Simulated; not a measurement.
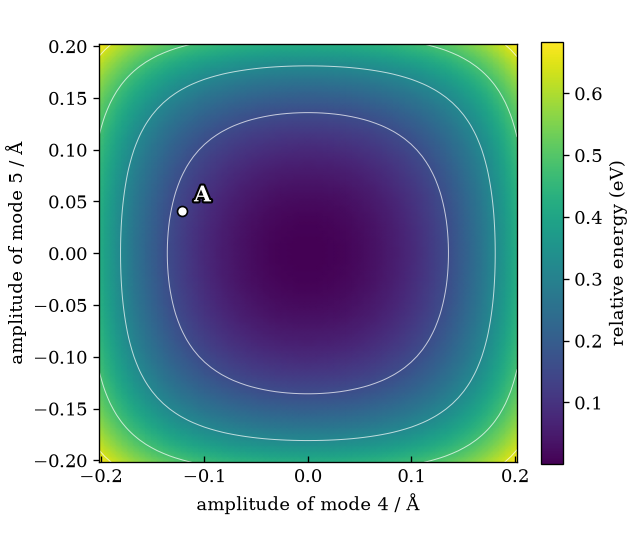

MgO (Fm-3m, No. 225; 2 atoms in the cell). The energy is mapped over two normal modes frozen in (zone-centre modes of the 2-atom cell of this scan). First axis: amplitude of mode 4 (388 cm⁻¹), largest displacement. Second axis: amplitude of mode 5 (388 cm⁻¹), largest displacement. Nothing is relaxed (the cell and all other modes fixed). The grid has 11 × 11 points; 21 points were computed and 100 follow by symmetry. Points are written as (first, second). All energies are given in eV per cell relative to the lowest grid point. All numbers below come from DFT PBEsol, scalar-relativistic, plane waves, PAW. Settings: cutoff 520 eV, k-mesh 10×10×10, gaussian smearing 0.05 eV, no spin polarisation.

In the figure: a smooth colour map with a few white contour lines, the point A. Between grid points the surface is interpolated.

Which way does the force act at A, and how strong is it?

Answer. A, at (−0.121 Å, 0.040 Å), is not a stationary point. The computed force is 2.3 eV for each Å towards larger values of the first coordinate and 0.51 eV for each Å towards smaller values of the second coordinate.

PAW datasets: the set soft_1.

The run behind this (2 atoms in its input) took 3.5 min on one thread of Arm Neoverse N1. Command: `dft run input.yaml --threads 1 --pin off --max-ram 2048MiB --backend cpu --events-out ev --progress --plain --runs-dir out`. The host was shared with other jobs. The program was a development build.
